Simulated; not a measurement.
Calculation on a (201) slab cut from TaN (P6_3/mmc), of composition Ta₁₉N₁₈ (not the bulk's), ended by Ta planes, 37 atoms in the cell; a = 2.89 Å, b = 12.07 Å, c = 26.01 Å, α = 90.00°, β = 90.00°, γ = 96.87°.

Level of theory: DFT PBEsol, scalar-relativistic, plane waves, PAW, no spin polarisation, 12×3×1 k mesh, 420 eV cutoff, Gaussian smearing of 0.1 eV.

What does the potential across the slab give for the work function?

The work function is 4.18 eV, the same on both faces. The two vacuum levels agree, so the slab has no net dipole along its normal. The outermost atoms are 10.7 Å apart, which leaves 15.3 Å of vacuum in a cell 26.0 Å high.

The electron count is odd and the run has no spin polarisation, so a magnetic state may lie lower. Spin-orbit coupling is left out, which matters for Ta.

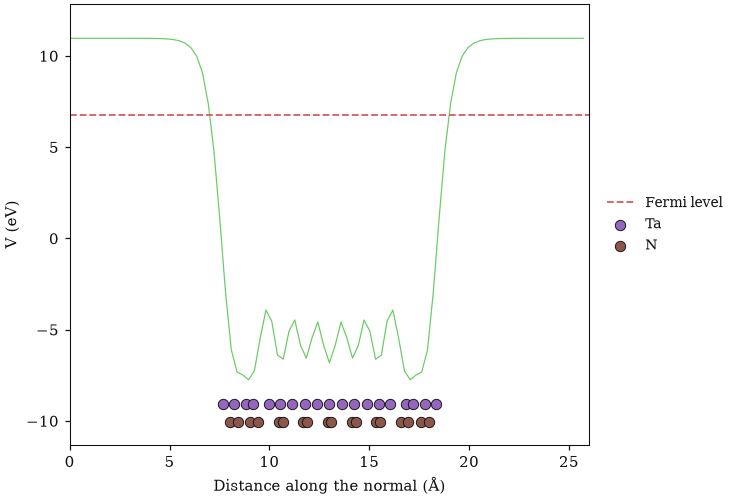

Plane-averaged electrostatic potential energy of an electron across the slab; circles at the bottom mark the heights of the atoms (positions after relaxation).

Time and hardware: the PBEsol relaxation behind this (37 atoms in its input) took 32 min of wall time on 4 threads of Intel Xeon Platinum 8259CL (Skylake/Cascade Lake), with a peak memory of 4.8 GiB. The host was shared, and the program was a development build.
